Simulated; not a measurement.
System: CsLiMoO4.

```
CELL_PARAMETERS angstrom
8.41471 0.00000 0.00000
0.00000 0.00000 -8.41471
0.00000 8.41471 0.00000
ATOMIC_POSITIONS crystal
Cs 0.75000 0.75000 0.25000
Cs 0.25000 0.75000 0.75000
Cs 0.25000 0.25000 0.25000
Cs 0.75000 0.25000 0.75000
Li 0.00000 0.50000 0.00000
Li 0.50000 0.50000 0.50000
Li 0.50000 0.00000 0.00000
Li 0.00000 0.00000 0.50000
Mo 0.25000 0.75000 0.25000
Mo 0.75000 0.75000 0.75000
Mo 0.75000 0.25000 0.25000
Mo 0.25000 0.25000 0.75000
O 0.37099 0.87099 0.12901
O 0.87099 0.87099 0.62901
O 0.87099 0.37099 0.12901
O 0.37099 0.37099 0.62901
O 0.12901 0.62901 0.12901
O 0.62901 0.62901 0.62901
O 0.62901 0.12901 0.12901
O 0.12901 0.12901 0.62901
O 0.12901 0.87099 0.37099
O 0.62901 0.87099 0.87099
O 0.62901 0.37099 0.37099
O 0.12901 0.37099 0.87099
O 0.37099 0.62901 0.37099
O 0.87099 0.62901 0.87099
O 0.87099 0.12901 0.37099
O 0.37099 0.12901 0.87099
```

Space group F-43m; a structure from a database of computed crystals, not necessarily the ambient phase; computed without spin polarisation.

All numbers below come from an electronic-structure code, DFT r2SCAN, scalar-relativistic, plane waves, PAW.

> Predict the valence pseudo-density and electron localisation function between the atoms.

Mo–O (1.76 Å): ρ is about 1.6 e/Å³ halfway; the ELF peaks at about 0.75 in the valence shell of O, 0.5 Å from its nucleus, and drops to about 0.35 between the two atoms.
Li–O (1.88 Å): ρ is about 0.41 e/Å³ halfway; the ELF peaks at about 0.85 in the valence shell of O, 0.6 Å from its nucleus, and falls to about 0 next to Li (a largely ionic contact).
Cs–O (3.50 Å): the density is about 0.05 e/Å³ at the midpoint; the ELF is about 0.05 at the midpoint; an ionic contact with no shared pair.

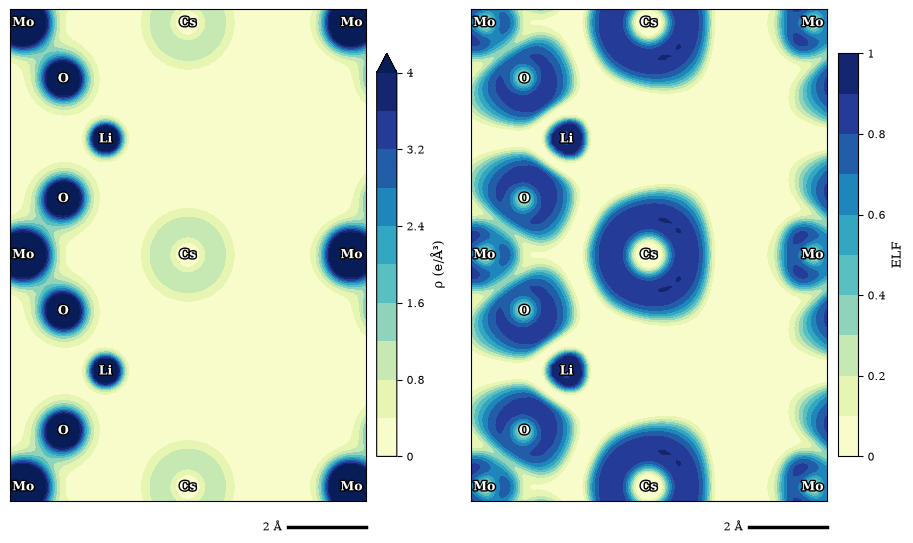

Computed valence pseudo-density and electron localisation function on the (101) plane of the conventional cell, in this order. 

Core electrons are frozen (PAW), and the valence fields are smoothed inside the atomic spheres.

Time and hardware: the r2SCAN cell relaxation behind this (7 atoms in its input) took 43 s (wall time) on 4 threads of Intel Xeon at 2.5 GHz (Skylake/Cascade Lake), with a peak memory of 0.85 GiB. The command was `dft run input.yaml --threads 4 --pin off --max-ram 10240MiB --backend cpu --events-out ev --progress --plain --runs-dir out`. The host was shared, so the time is rough. The program was a development build.
